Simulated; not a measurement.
HfSi: several calculations on one system

**1. Relaxation**

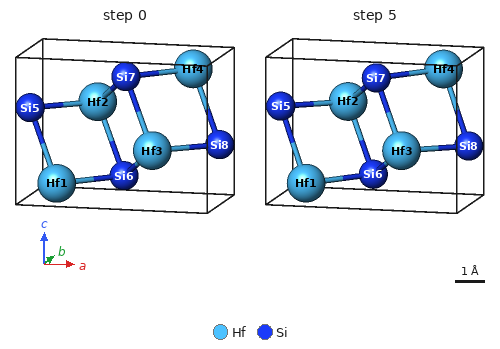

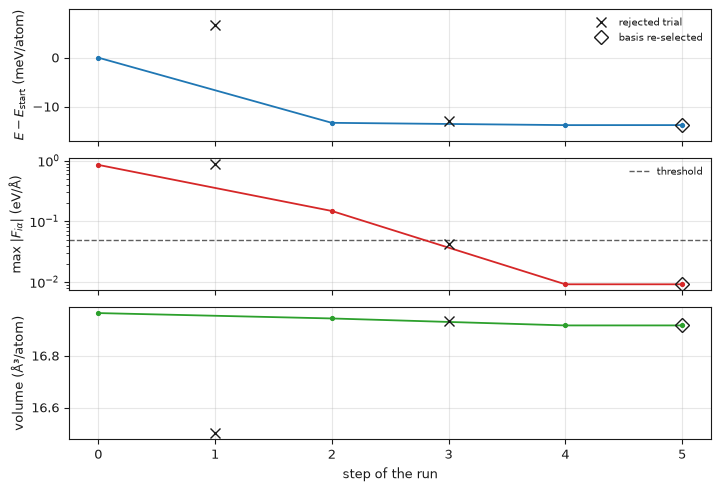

First and last geometry of a relaxation of solid HfSi (set up in Pnma) (coarse preliminary run), with the history of the run. The picture is a ball-and-stick view of the cell of the calculation, seen slightly off an axis.

Theory: DFT r2SCAN, scalar-relativistic, plane waves, PAW. (plane-wave cutoff 500 eV; k-point mesh 4 × 6 × 4; occupations gaussian; smearing width 0.1 eV; no spin polarisation; cell and atoms relaxed; force threshold 0.05 eV/Å; at most 80 steps)

**What do the curves and the structures tell?**

It converged. The largest moves relative to the cell, 0.054 Å, are those of Si5, Si6, Si7 and Si8. Si6 goes along [−1 0 3]. Largest moves by element: Si 0.054 Å, Hf 0.020 Å. The volume changes by −0.3 %, with a 6.889 → 6.878 Å (−0.2 %), b 3.772 → 3.764 Å (−0.2 %), c 5.223 → 5.228 Å (+0.1 %). Some distances before and after: Si5–Si8 2.388 → 2.454 Å, Hf1–Si7 2.825 → 2.884 Å, Hf1–Si5 2.750 → 2.696 Å, Hf1–Si5 (another image) 2.809 → 2.839 Å. The space group stays Pnma (No. 62). The energy falls by 13.7 meV per atom in 2 accepted moves (5 points after the start). Largest force component: 0.86 eV/Å at the start, 0.0092 eV/Å at the end. Pressure: −0.28 GPa at the start and 0.02 GPa at the end. The line search rejected the trial steps at points 1, 3 of the run, counted from 0. The SCF was repeated once at an unchanged geometry on a basis and grid sized afresh for the cell, which shifted the energy by less than 0.05 meV per atom at most.

| step | E − E(0), meV/atom | largest force component, eV/Å | pressure, GPa | volume, Å³/atom | note |
| --- | --- | --- | --- | --- | --- |
| 0 | 0.00 | 0.8553 | -0.28 | 16.965 |  |
| 1 | 6.68 | 0.8866 | 4.38 | 16.500 | rejected |
| 2 | -13.27 | 0.1486 | -0.25 | 16.944 |  |
| 3 | -12.89 | 0.0419 | -0.11 | 16.934 | rejected |
| 4 | -13.73 | 0.0092 | 0.02 | 16.917 |  |
| 5 | -13.73 | 0.0092 | 0.02 | 16.917 | same geometry, new basis |

**2. Relaxation**

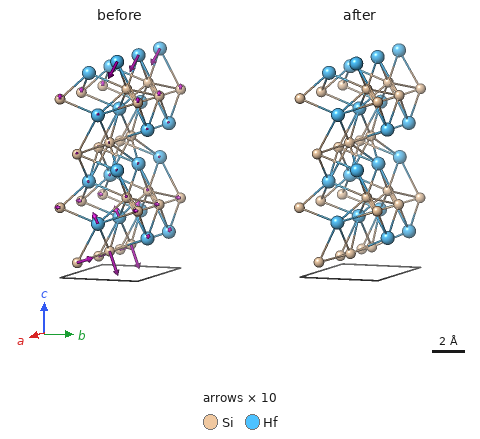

The structure of a slab of composition HfSi (cut from the Pnma phase) before (left) and after (right) a relaxation, at one scale. The purple arrows give the displacements, 10 times their true length.

Style: ball-and-stick. Shown: the 2 × 1 repeat of the cell, outlined in the plane, without the vacuum (origin shifted), slightly off an axis.

Case: (1 0 0) slab, atoms relaxed. The slab is the (1 0 0) face of HfSi.

Method: DFT r2SCAN, scalar-relativistic, plane waves, PAW. (plane-wave cutoff 500 eV; k-point mesh 9 × 7 × 1; occupations gaussian; smearing width 0.1 eV; no spin polarisation; dipole correction; atoms relaxed in a fixed cell; force threshold 0.02 eV/Å; at most 60 steps)

### What changed between the two?

The energy falls by 0.245 eV per cell of the calculation in 4 accepted moves (5 points after the start). The largest force component goes from 1.2 to 0.019 eV/Å. 1 step only repeated the SCF at the same geometry. The largest move relative to the structure's centre is that of a Si atom, 0.17 Å at 20° to the normal (−c side). Largest moves by element: Si 0.17 Å, Hf 0.13 Å. The lattice vectors keep their values. Some distances before and after: Hf–Si 2.702 → 2.876 Å, Hf–Si 2.831 → 2.937 Å, Hf–Si 2.876 → 2.776 Å, Hf–Hf 3.381 → 3.295 Å. Among the angles between lasting bonds that change: Hf–Si–Hf 141.5° → 134.3°, Hf–Si–Hf 88.6° → 82.1°, Si–Si–Hf 134.0° → 127.7°. The run took 26 min on 2 threads of AMD EPYC 7R43 64-Core Processor (Zen 3), on a shared host, peak memory 3.6 GiB.

**3. A change**

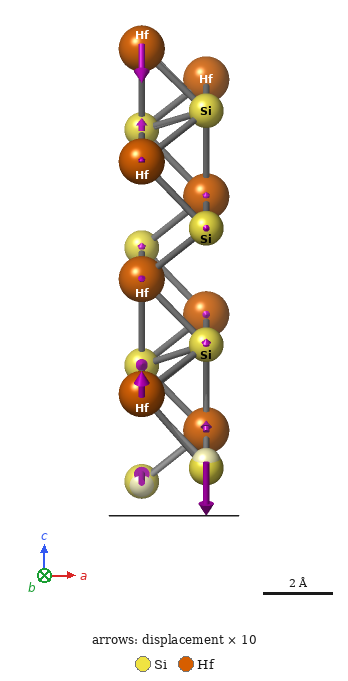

A (1 0 0) slab of HfSi as cut from the relaxed bulk, drawn pale, and a changed version of it, drawn solid. The purple arrows show how the atoms are displaced, magnified 10 times. The picture is a ball-and-stick view of the cell of the calculation, outlined in the plane, without the vacuum, seen along the b axis.

The calculation used DFT r2SCAN, scalar-relativistic, plane waves, PAW. (plane-wave cutoff 500 eV; occupations gaussian; smearing width 0.1 eV; no spin polarisation) The k-mesh is chosen for each cell (9×7×5, 9×7×1).

> Describe the change and its computed effect.

The atoms of the slab are relaxed at the bulk's in-plane cell. The surface energy (mean of the two faces) falls from 2.82 to 2.72 J/m². The top spacing, between the Hf and Hf planes, goes from 1.02 to 0.90 Å (−11.8 %), the bottom one (Si to Si) from 0.59 to 0.39 Å (−33.0 %). The lattice vectors keep their values. The atom that moves furthest relative to the structure's centre is a Si atom (0.17 Å at 20° to the normal (−c side)). Largest moves by element: Si 0.17 Å, Hf 0.13 Å. Among the bonded contacts that change: Hf–Si 2.703 → 2.619 to 2.876 Å, Hf–Si 2.831 → 2.806 to 2.937 Å, Hf–Si 2.876 → 2.776 to 2.882 Å, Si–Si 2.454 → 2.382 to 2.447 Å.
